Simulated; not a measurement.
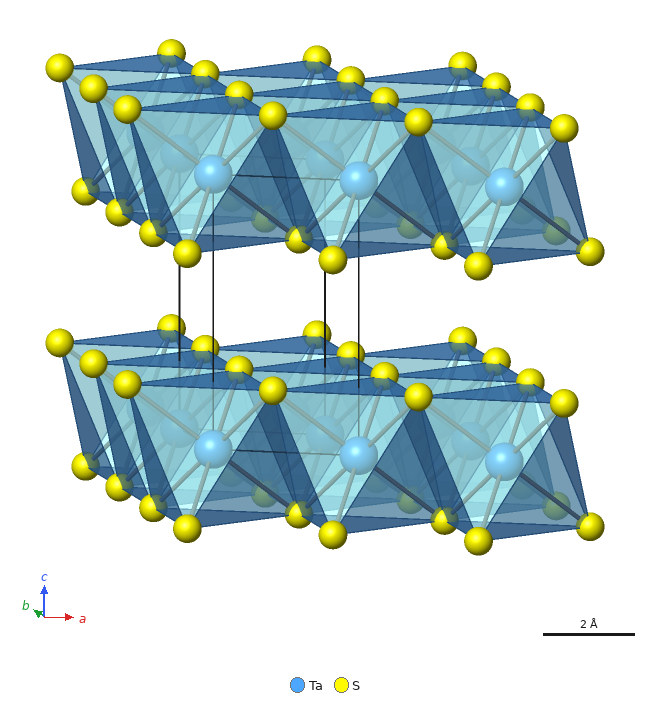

*The structure (polyhedral view of the cell of the calculation, repeated 2 × 2 × 1, seen slightly off an axis; polyhedra are completed across the faces of the cell).*

## Run report: TaS2, single-point calculation

The run: single-point calculation of TaS2 (P-3m1, 3 atoms in the cell). Method and program: DFT PBE, scalar-relativistic, plane waves, PAW, spin-polarised.

The structure derives from a Materials Project entry. Figures and captions count atoms from 1; the log counts them from 0 in places.

### What the program printed
```
Engine: dft, x86_64-unknown-linux-gnu
Pseudopotentials: kind: paw
Pseudopotential: Ta, paw, valence charge 13, recommended cutoff 420 eV (normal), Ta.paw
Pseudopotential: S, paw, valence charge 6, recommended cutoff 420 eV (normal), S.paw
Functional definition: PBE
  parameter kappa = 0.804
  parameter beta = 0.06672455060314922
  exchange = pbe_x(kappa = kappa, mu = beta*pi^2/3)
  correlation = pbe_c(beta = beta)
Crystal: 3 atoms, lattice volume = 61.128 Å³
Basis set: ecut = 420 eV, 1185 PW (Γ), exchange–correlation on 48×48×90 points (8 copies of the dense FFT grid, shifted against one another)
Bands: 17, of which v1, the nominal top of the filled ones, is band 13 counted from 1 (12 counted from 0)
Symmetry: 12 space group operations
Space group: P-3m1 (ITA 164), of the structure as read, at distance tolerance 3.9e-5 Å
Magnetic group: BNS 164.85 (UNI 1315), of the structure as read, at distance tolerance 3.9e-5 Å
k-points: 24 of 144
Non-local potential: Ta, projectors of the file, l = 0: 3, l = 1: 2, l = 2: 2, l = 3: 1
Non-local potential: S, projectors of the file, l = 0: 2, l = 1: 2, l = 2: 2
PAW form: soft (Blöchl's): semilocal exchange-correlation on the pseudo side does not see the compensation charge
PAW one-centre angular grid: Ta, 590 points (default); XC on 64 Gauss nodes
PAW one-centre angular grid: S, 110 points (default); XC on 64 Gauss nodes
Initial density: superposition of atomic densities (chi_scale 0.1, normalization cell, long waves kept (reshape's long-wave potential 0.05 eV rms))
Starting moments: Σ|m| = 1 μB on 1 of 3 sites
Initial wavefunctions: pseudopotential atomic-orbital guess
Functional: x = pbe(κ = 0.804, μ = 0.2195149727645171), c = pbe(β = 0.06672455060314922)
SCF iter   1: F=—  HF=-11739.864369 eV  |F-HF|=—  |Δ(HF+E_count)|=         —  Δρ=2.82e-2 (↑2.82e-2 ↓2.78e-2)  dr2=1.82e0  dr2_m=2.28e-1  M=0.372 μB ∫|m|=0.407 μB  β_m=0.30  ethr=3.10e-3  ⟨swp⟩=6.0  Hψ=4636  notcnv=0
preconditioner: auto → Kerker (q_TF=auto, 2.351 Å⁻¹)  [metal: Δε(μ)=0.071 eV  Ē_g=8.823 eV  σ=0.100 eV  W_gap=0.36  n_scr=10 (ndim 8)  ℏωp=19.6 eV  f_vac=0.005  D(μ)=1.70/eV (n_scr^D=10)]
spin=Collinear: Kerker preconditioning applied to the charge; magnetization (m = ρ↑ − ρ↓) channel mixes plain (no charge-response kernel on spin).
SCF iter   2: F=—  HF=-11739.716724 eV  |F-HF|=—  |Δ(HF+E_count)|=   1.48e-1  Δρ=2.10e-2 (↑2.05e-2 ↓2.10e-2)  dr2=1.21e0  dr2_m=1.20e-1  M=0.344 μB ∫|m|=0.374 μB  β_m=0.30  ethr=3.10e-3  ⟨swp⟩=1.0  Hψ=1200  notcnv=0
SCF iter   3: F=—  HF=-11739.449494 eV  |F-HF|=—  |Δ(HF+E_count)|=   2.67e-1  Δρ=1.27e-2 (↑1.02e-2 ↓1.27e-2)  dr2=1.13e-1  dr2_m=6.11e-2  M=0.330 μB ∫|m|=0.357 μB  β_m=0.30  ethr=3.10e-3  ⟨swp⟩=2.4  Hψ=1388  notcnv=0
SCF iter   4: F=—  HF=-11739.450079 eV  |F-HF|=—  |Δ(HF+E_count)|=   5.85e-4  Δρ=8.18e-3 (↑8.18e-3 ↓8.06e-3)  dr2=4.50e-2  dr2_m=3.36e-2  M=0.307 μB ∫|m|=0.331 μB  β_m=0.30  ethr=4.51e-4  ⟨swp⟩=1.5  Hψ=1090  notcnv=0  defer=6
SCF iter   5: F=—  HF=-11739.450399 eV  |F-HF|=—  |Δ(HF+E_count)|=   3.20e-4  Δρ=6.52e-3 (↑6.52e-3 ↓5.44e-3)  dr2=1.07e-2  dr2_m=1.86e-2  M=0.288 μB ∫|m|=0.309 μB  β_m=0.30  ethr=1.80e-4  ⟨swp⟩=1.9  Hψ=1004  notcnv=0  defer=6
SCF iter   6: F=—  HF=-11739.455616 eV  |F-HF|=—  |Δ(HF+E_count)|=   5.22e-3  Δρ=4.49e-3 (↑4.49e-3 ↓4.27e-3)  dr2=1.44e-3  dr2_m=1.03e-2  M=0.272 μB ∫|m|=0.291 μB  β_m=0.30  ethr=4.28e-5  ⟨swp⟩=2.2  Hψ=1168  notcnv=0  defer=6
SCF iter   7: F=—  HF=-11739.458686 eV  |F-HF|=—  |Δ(HF+E_count)|=   3.07e-3  Δρ=3.33e-3 (↑3.26e-3 ↓3.33e-3)  dr2=6.29e-4  dr2_m=5.92e-3  M=0.256 μB ∫|m|=0.274 μB  β_m=0.30  ethr=5.76e-6  ⟨swp⟩=2.4  Hψ=1118  notcnv=0  defer=6
Mixer restart at iter 7: flushing history
spin-set hold released at iteration 7 (site moments contracting): the magnetisation degrees of freedom join the quasi-Newton model from the next iteration; the mixer history was flushed
SCF iter   8: F=—  HF=-11739.460113 eV  |F-HF|=—  |Δ(HF+E_count)|=   1.43e-3  Δρ=2.55e-3 (↑2.53e-3 ↓2.55e-3)  dr2=3.73e-4  dr2_m=3.51e-3  M=0.242 μB ∫|m|=0.258 μB  β_m=0.65  ethr=2.52e-6  ⟨swp⟩=1.3  Hψ=838  notcnv=0  defer=6
SCF iter   9: F=—  HF=-11739.463188 eV  |F-HF|=—  |Δ(HF+E_count)|=   3.07e-3  Δρ=5.95e-4 (↑5.91e-4 ↓5.95e-4)  dr2=3.11e-5  dr2_m=1.93e-4  M=0.174 μB ∫|m|=0.183 μB  β_m=0.82  ethr=1.49e-6  ⟨swp⟩=2.1  Hψ=1370  notcnv=0  defer=6
SCF iter  10: F=—  HF=-11739.464012 eV  |F-HF|=—  |Δ(HF+E_count)|=   8.24e-4  Δρ=3.91e-4 (↑3.91e-4 ↓3.55e-4)  dr2=9.82e-6  dr2_m=7.66e-5  M=0.123 μB ∫|m|=0.128 μB  β_m=0.91  ethr=1.24e-7  ⟨swp⟩=3.1  Hψ=1723  notcnv=0  defer=7
SCF iter  11: F=—  HF=-11739.464531 eV  |F-HF|=—  |Δ(HF+E_count)|=   5.19e-4  Δρ=1.69e-4 (↑1.45e-4 ↓1.69e-4)  dr2=1.56e-5  dr2_m=1.20e-5  M=0.049 μB ∫|m|=0.050 μB  β_m=0.96  ethr=3.93e-8  ⟨swp⟩=3.4  Hψ=2047  notcnv=0  defer=7
SCF iter  12: F=—  HF=-11739.464598 eV  |F-HF|=—  |Δ(HF+E_count)|=   6.67e-5  Δρ=9.03e-5 (↑9.03e-5 ↓8.14e-5)  dr2=6.21e-6  dr2_m=3.40e-6  M=0.025 μB ∫|m|=0.026 μB  β_m=0.98  ethr=3.93e-8  ⟨swp⟩=2.5  Hψ=1509  notcnv=0  defer=7
SCF iter  13: F=—  HF=-11739.464629 eV  |F-HF|=—  |Δ(HF+E_count)|=   3.14e-5  Δρ=2.24e-5 (↑1.97e-5 ↓2.24e-5)  dr2=2.40e-6  dr2_m=1.15e-7  M=-0.004 μB ∫|m|=0.004 μB  β_m=0.99  ethr=2.49e-8  ⟨swp⟩=3.2  Hψ=1730  notcnv=0  defer=7
SCF iter  14: F=—  HF=-11739.464631 eV  |F-HF|=—  |Δ(HF+E_count)|=   1.41e-6  Δρ=1.13e-5 (↑1.13e-5 ↓5.81e-6)  dr2=4.83e-7  dr2_m=2.34e-8  M=0.002 μB ∫|m|=0.002 μB  β_m=0.99  ethr=9.59e-9  ⟨swp⟩=2.0  Hψ=1408  notcnv=0  defer=7
iter 15 did not close the SCF: its close was put off for a magnetic moment that had not settled (scf_convergence_deferred on its scf_iter line)
SCF iter  15: F=-11739.464631 eV  HF=-11739.464631 eV  |F-HF|=5.80e-9  |Δ(HF+E_count)|=   1.84e-7  Δρ=3.43e-6 (↑3.43e-6 ↓2.64e-6)  dr2=1.11e-8  dr2_m=4.36e-9  M=0.001 μB ∫|m|=0.001 μB  β_m=1.00  ethr=4.00e-10  ⟨swp⟩=3.9  Hψ=3271  notcnv=0
iter 16 did not close the SCF: its close was put off for a magnetic moment that had not settled (scf_convergence_deferred on its scf_iter line)
SCF iter  16: F=-11739.464631 eV  HF=-11739.464631 eV  |F-HF|=6.29e-10  |Δ(HF+E_count)|=   3.67e-8  Δρ=6.58e-7 (↑6.58e-7 ↓5.77e-7)  dr2=7.29e-10  dr2_m=1.14e-10  M=0.000 μB ∫|m|=0.000 μB  β_m=1.00  ethr=4.46e-11  ⟨swp⟩=2.1  Hψ=2830  notcnv=0
SCF iter  17: F=-11739.464631 eV  HF=-11739.464631 eV  |F-HF|=1.82e-11  |Δ(HF+E_count)|=   1.35e-9  Δρ=1.35e-7 (↑1.35e-7 ↓1.20e-7)  dr2=4.52e-11  dr2_m=4.02e-12  M=0.000 μB ∫|m|=0.000 μB  ethr=2.92e-12  ⟨swp⟩=1.0  Hψ=2410  notcnv=0
WARN: the starting moments were not kept: the SCF closed with an absolute magnetisation of 1.5e-5 μB, where they sum to 1 μB in size (1 site). That is at most 0.1 of that sum. Measured as dr2_m measures the in/out step, that magnetisation stands 3.4e-11 eV from none, at or under the dr2_threshold of 1.0e-7 eV: it is no larger than a step whose dr2_m would equal this threshold. The system may hold no moment; this SCF shows only that its start led to no more than that. To try another start: raise the starting moments (crystal.atoms[].spin, magnetization.per_species, magnetization.initial_magnetization, or on a non-collinear deck that types none of these the spinor_matrix: blocks that start its atoms; where the total moment is fixed, keep their sum and leave initial_magnetization as it is; typed ones take the place of any that the run laid by itself, positive ones on a crystal's lanthanoids without a Hubbard term where scf.initial_density.shell_occupations: [] is typed) or, if the notice of its spin-set hold's release reads "site moments contracting" or "site moments show no strong build", lengthen the hold (scf.mixing.spin_hold: { on: { confirm: 4 } }). Each may lead to a state that holds a moment. A second SCF, from the converged charge density, with the starting moments and any scf.initial_density.shell_occupations laid on it anew, would have followed, and was not run: the deck does not ask for one (magnetization.retry_lost_moments is false, the default). To let it run, set magnetization.retry_lost_moments: true and run the deck again, where that key's refused combinations let it; where memory then withholds it, that run's warning says so.
SCF 1 converged in 17 iterations: F = -11739.464631 eV  dr2 = 4.52e-11
  greatest PAW one-centre occupation: 0.999 electrons in one spin orbital (limit 2), on the Ta atom at site 0 (counted from 0), in its partial waves of l = 0
```

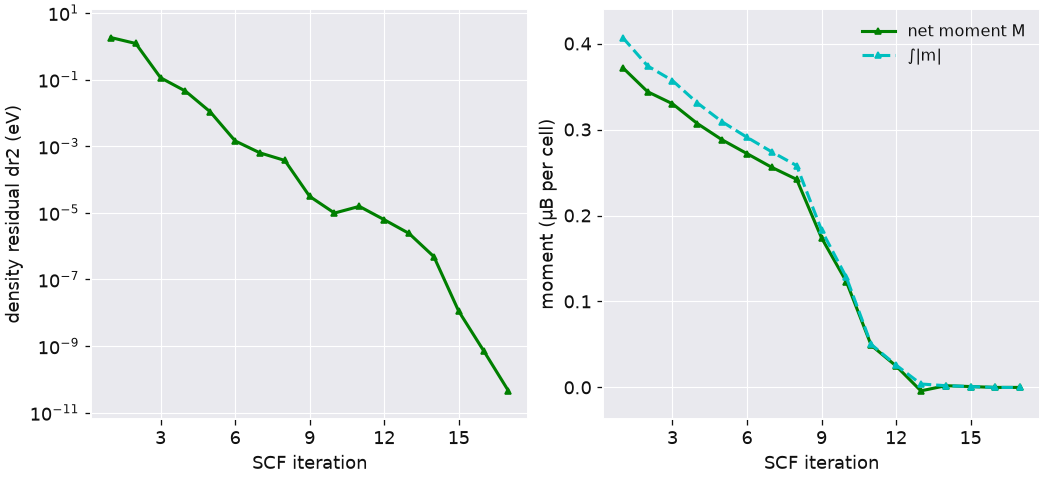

*Convergence of the self-consistent field: density residual dr2 and magnetic moment against the SCF iteration.*

The residual falls almost steadily, with no more than small rises. The net moment goes from 0.4 to 0.0 μB per cell, and ∫|m| falls to zero.

```
SCF converged after 17 iterations
Magnetization: 0.0000 μB (12.5000 up, 12.5000 down)
Absolute magnetization: 0.0000 μB (∫|ρ↑−ρ↓|, with the PAW one-centre terms)
Spin contamination: 0.0000 ħ² per cell (⟨S²⟩ above its minimum at these occupations)
Per-site moments (μB) at R_I (Å): [(7.3753438539140935e-6, 1.0197651827762022), (8.132456292032956e-7, 1.0197651827762022), (8.132456291569914e-7, 1.0197651827762022)]
Free energy (F): -11739.464631 eV
Harris-Foulkes:  -11739.464631 eV  (|F-HF|=1.82e-11)
Internal energy: -11739.449169 eV  (E = F + TS)
E sigma→0 (E₀):  -11739.456900 eV
Entropy (-TS):   -0.015462 eV (-5.154 meV/atom)
Fermi energy:    9.690950 eV
--- Per-component energies (eV) ---
  E_band       = -209.932498
  E_kinetic    = 579.604468
  E_local      = -1531.369177  (includes V_loc(G=0)·N_el)
  E_nonlocal   = 71.046829
  E_hartree    = 586.480073
  E_xc         = -413.014585
  E_vxc        = -379.343930  (∫ρ·V_xc dr)
  E_paw        = -9597.121531  (= ΣΔE_a)
  E_vpaw       = -122.831188  (= ΣTr[D̂ρ^β])
  E_aug_tail   = 0.000144  (compensation charges beyond the density's cutoff)
  E_ewald      = -1435.075389
  E_smearing   = -0.015462  (= −TS)
  E_closure    = 0.000000  (closes the sum)
  Σ components = -11739.464631   (vs F -11739.464631, Δ=0.00e0)
--- Forces (eV/Å), atoms counted from 1 ---
  atom   1  Ta     0.00000000    -0.00000000     0.00000000
  atom   2  S     -0.00000000     0.00000000    -0.13985661
  atom   3  S     -0.00000000     0.00000000     0.13985661
  max |Σ_I F_I| component: 4.63e-18 eV/Å
--- Stress (GPa, compression-positive) ---
        1.245520       0.000000       0.000000
        0.000000       1.245520       0.000000
        0.000000       0.000000       1.843609
  P = ⅓ Tr σ = 1.4449 GPa (14.449 kbar)
--- Band table (eV; the first three rows and the last of 48) ---
  k-point 0 ↑: bands = ["-59.1968", "-25.6453", "-25.6419", "-25.6419", "-5.1702", "-3.4263", "2.9953", "5.6998", "5.6998", "8.0391", "8.8559", "8.8559", "9.7466", "9.7466", "9.8215", "13.5180", "13.5180"]
  k-point 1 ↑: bands = ["-59.1968", "-25.6453", "-25.6419", "-25.6419", "-5.0881", "-3.5817", "3.3878", "5.7092", "5.7092", "7.1124", "8.8114", "8.8114", "9.7384", "9.7384", "10.3409", "13.6448", "13.6448"]
  k-point 2 ↑: bands = ["-59.1968", "-25.6454", "-25.6419", "-25.6419", "-4.9892", "-3.7502", "3.9218", "5.7187", "5.7187", "6.2560", "8.7679", "8.7679", "9.7300", "9.7300", "10.6316", "13.7768", "13.7768"]
  k-point 23 ↓: bands = ["-59.1843", "-25.8234", "-25.8234", "-25.5883", "-3.1796", "-3.1796", "4.3178", "4.3395", "4.3395", "6.0095", "6.1196", "6.1196", "10.9696", "11.0505", "11.0505", "14.4401", "14.4401"]
--- Löwdin populations: 3 sites ---
  site symbol       q [e]    m [muB]
     0     Ta     12.3898     0.0000
     1      S      6.2075     0.0000
     2      S      6.2075     0.0000
  spilling = 0.007806 (of n_electrons = 25.000000)
```

### File populations.tsv
```
# site	symbol	l	j	q_up	q_dn
# orbitals = lowdin
# n_electrons = 25.000000
# spilling = 0.007806
0	Ta	0_5S	-	0.986841	0.986841
0	Ta	0_6S	-	0.304877	0.304877
0	Ta	1_5P	-	2.998266	2.998266
0	Ta	2_5D	-	1.904937	1.904924
1	S	0_3S	-	0.884391	0.884391
1	S	1_3P	-	2.219365	2.219365
2	S	0_3S	-	0.884391	0.884391
2	S	1_3P	-	2.219365	2.219365
```

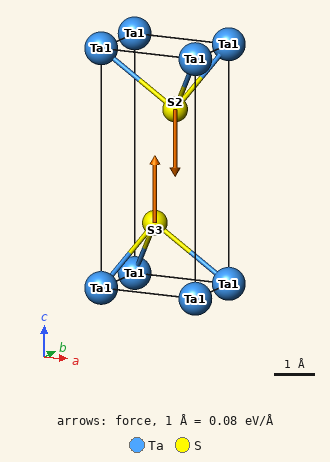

*Forces on the atoms as orange arrows (ball-and-stick view of the cell of the calculation, seen slightly off an axis; atoms are numbered from 1 in the order of the input).*

The largest act on S2, S3 (0.14 eV/Å). The geometry is not a stationary point of this energy.

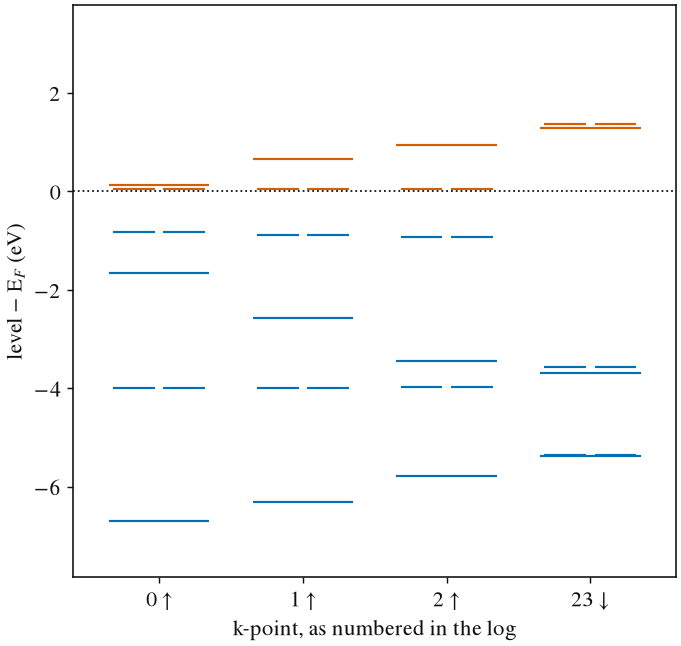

*Kohn–Sham levels near the Fermi level (dotted) at the few k-points that the log prints; levels within 0.02 eV of each other stand side by side.*

The system is metallic on the full mesh.

The run was set up as follows.

### The input
```yaml
crystal:
  lattice:
    - [3.3828573416, 0.0, 0.0]
    - [-1.6914286708, 2.9296403952, 0.0]
    - [0.0, 0.0, 6.16797857]
  atoms:
    - { symbol: Ta, position: [0.0, 0.0, 0.0], spin: 1.0 }
    - { symbol: S, position: [0.66666667, 0.33333333, 0.75428212] }
    - { symbol: S, position: [0.33333333, 0.66666667, 0.24571788] }
basis:
  ecutwfc: 420
kpoints:
  mp_grid: { grid: [6, 6, 4] }
hamiltonian:
  xc: pbe
scf:
  occupations: { method: gaussian, width: 0.1 }
  lower_state_search: "off"
output:
  forces: true
  stress: true
  eigenvalues: true
  populations: true
magnetization:
  spin_polarized: true
```

Run as:
```bash
dft run input.yaml --threads 4 --pin off --max-ram 8192MiB --backend cpu --events-out ev --progress --plain --runs-dir out
```

### Key numbers

| quantity | value |
| --- | --- |
| outcome | converged |
| space group (tolerance 0.01 Å) | P-3m1 (164) |
| electrons treated | 25 |
| free energy | −11739.4646 eV |
| Fermi energy | 9.691 eV |
| gap on the k-point mesh | none (metallic) |
| net moment of the cell | 0.00 μB |
| integrated absolute moment | 0.00 μB |
| pressure | 1.44 GPa |
| largest force (length of the vector) | 0.140 eV/Å |
| hardware | 4 threads of AMD EPYC (Zen 4), 16 GiB of memory available, shared host |
| wall time | 1.2 s (CPU time 3.6 s) |
| peak memory | 0.42 GiB |

The program warns: some starting moments were not kept. Spin–orbit coupling is left out, which matters for Ta.
